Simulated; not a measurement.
ZrC

```yaml
crystal:
  lattice:
    - [3.27531, 0.00000, 0.00000]
    - [-1.63765, 2.83650, 0.00000]
    - [0.00000, 0.00000, 5.19204]
  atoms:
    - { symbol: Zr, position: [0.66667, 0.33333, 0.75000] }
    - { symbol: Zr, position: [0.33333, 0.66667, 0.25000] }
    - { symbol: C, position: [0.00000, 0.00000, 0.50000] }
    - { symbol: C, position: [0.00000, 0.00000, 0.00000] }
```

Space group P6₃/mmc; a cell that goes back to a database of computed crystals (as listed there, or changed since), not necessarily the ambient phase; computed pressure about 20 GPa in this cell.

Method: Kohn-Sham DFT of a periodic cell, PBE, built-in PAW.

**What can the converged valence pseudo-density and electron localisation function tell about the bonding?**

Zr–C (2.29 Å): ρ at the midpoint is about 0.49 e/Å³; the ELF peaks at about 0.80 in the valence shell of C, 0.7 Å from its nucleus, and drops to about 0.20 between the two atoms (no localised pair shows between them).
Zr–Zr (3.21 Å): ρ is about 0.19 e/Å³ halfway; the ELF is about 0.15 at the midpoint: no shared electron pair shows on this line.

**Does the calculation make it a metal, or give it a gap?**

It is metallic or semimetallic at this level of theory: no gap opens.

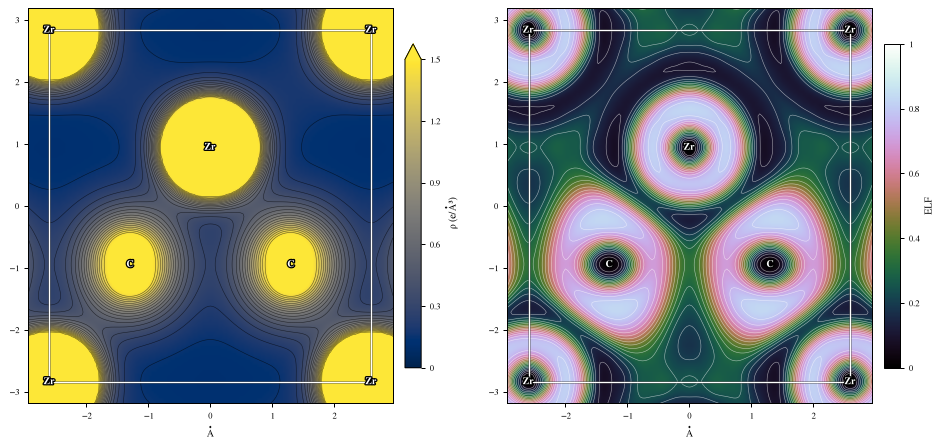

Computed valence pseudo-density and electron localisation function on the (110) plane of the conventional cell, in this order. 

Run time: the PBE cell relaxation behind this (4 atoms in its input) took 14 s of wall time on 2 threads of Intel Xeon at 2.7 GHz, with a peak memory of 0.37 GiB. Command: `dft run input.yaml --threads 2 --pin off --max-ram 5632MiB --backend cpu --events-out ev --progress --plain --runs-dir out`. The host was shared, so the time is rough. The program was a development build.
